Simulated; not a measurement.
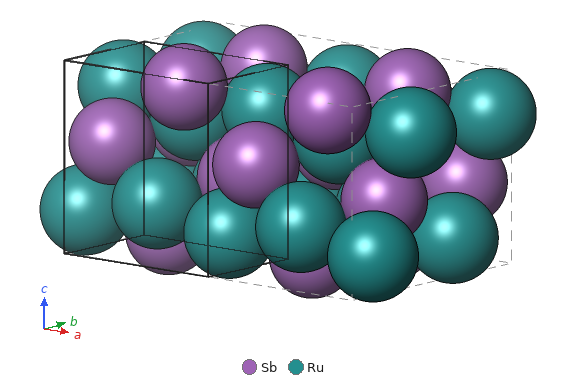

A space-filling picture of a crystal structure, seen from a general direction. A 2×2×1 array of cells is drawn; the conventional unit cell has the solid edges.

Describe this structure.

Its composition is SbRu. Space group Pnma (No. 62), lattice primitive orthorhombic. It has 8 atoms to the cell (4 Sb, 4 Ru).

The model was built from a structure as deposited in the Crystallography Open Database. The cell was then strained or its atoms displaced on purpose. A calculation with the program used it as input.

At this level of theory the cell isn't at rest (compressed, at 5 GPa and force components up to 1.1 eV/Å), so its distances can differ from those at equilibrium, the more so the softer the solid.

Cost: the PBE single point behind this (8 atoms in its input) took 71 s on one thread of Arm Neoverse V2, with a peak memory of 0.94 GiB. The host was shared, so the time is rough. The program was a development build.
